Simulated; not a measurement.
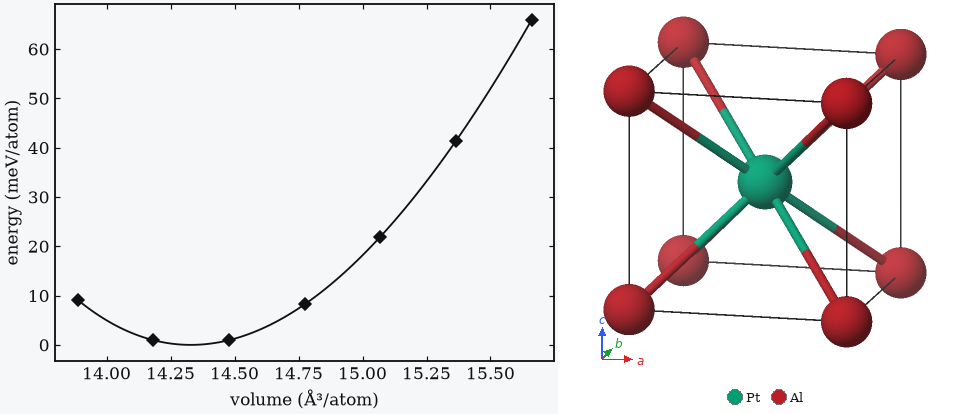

Plotted: energy against volume for AlPt, space group Pm-3m (No. 221). The conventional cell is drawn beside the plot.

Structure:
```cif
data_structure
_symmetry_space_group_name_H-M 'P 1'
_symmetry_Int_Tables_number 1
_cell_length_a 3.0915
_cell_length_b 3.0915
_cell_length_c 3.0915
_cell_angle_alpha 90.000
_cell_angle_beta 90.000
_cell_angle_gamma 90.000
_cell_volume 29.55
loop_
_atom_site_label
_atom_site_type_symbol
_atom_site_fract_x
_atom_site_fract_y
_atom_site_fract_z
_atom_site_occupancy
Pt1 Pt 0.50000 0.50000 0.50000 1
Al1 Al 0.00000 0.00000 0.00000 1
```

How it was computed, with an electronic-structure code: plane-wave DFT, no spin polarisation; energies at scaled volumes of the given cell, shape and fractions fixed, counted from the fit's minimum, third-order Birch-Murnaghan fit. Level: PBEsol.

```csv
setting,value
k mesh,9×9×9
occupations,Fermi–Dirac
smearing width,0.05 eV
potentials,built-in PAW
wave cutoff,420 eV
density cutoff,1680 eV
```

From this curve and the settings, what does the calculation give for the pressure at the same points?

The pressure falls from 6.82 GPa at volume 13.89 Å³/atom to −14.56 GPa at 15.66 Å³/atom, and changes sign near 14.33 Å³/atom.

| volume (Å³/atom) | pressure (GPa) |
| --- | --- |
| 13.89 | 6.82 |
| 14.18 | 2.13 |
| 14.48 | −2.04 |
| 14.77 | −5.75 |
| 15.07 | −9.05 |
| 15.36 | −11.97 |
| 15.66 | −14.56 |

Note: spin-orbit coupling left out, heavy elements.

Cost: a run of the PBEsol equation of state behind this (2 atoms in its input) took 10 s of wall time on one thread of Intel Xeon at 2.3 GHz. The host was shared, and the program was a development build.
